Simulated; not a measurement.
```
CELL_PARAMETERS angstrom
3.52807 0.00000 0.00000
-1.76403 3.05539 0.00000
0.00000 0.00000 5.77303
ATOMIC_POSITIONS crystal
Se 0.33333 0.66667 0.24715
Se 0.66667 0.33333 0.75285
Cr 0.00000 0.00000 0.00000
```

Space group P-3m1; a cell that goes back to a database of computed crystals (as listed there, or changed since), not necessarily the ambient phase; not relaxed (largest force 0.3 eV/Å); computed pressure about −7 GPa in this cell; spin-polarised.

Computed with Kohn-Sham DFT of a periodic cell, LDA, built-in PAW.

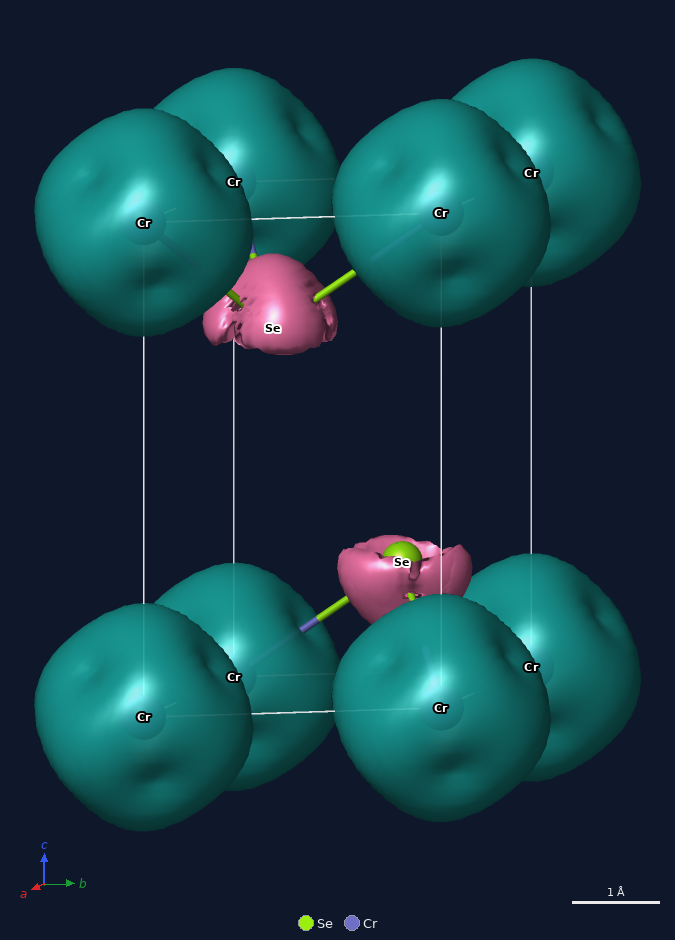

CrSe2. Isosurfaces of the spin density at +0.04 (teal) and −0.04 e/Å³ (pink), seen slightly off an axis. Sticks mark near contacts.

Core electrons are frozen (PAW), and the valence fields are smoothed inside the atomic spheres.

### Which atoms carry the moments, and with what signs?

The largest spin moments sit on Cr: +2.3 μB in one cell of 3 atoms, with smaller moments on other sites: Se (up to −0.15 μB): parallel main moments, as the calculation's own cell holds one site of this kind. The cell of the calculation (3 atoms) carries 2.2 μB of net spin moment.

Run time: the LDA band structure behind this (3 atoms in its input) needed 11 s of wall time on 2 threads of Intel Xeon Platinum 8488C (Sapphire Rapids), with a peak memory of 0.59 GiB. The command was `dft run input.yaml --threads 2 --pin off --max-ram 5632MiB --backend cpu --events-out ev --progress --plain --runs-dir out`. The host was shared, and the program was a development build.
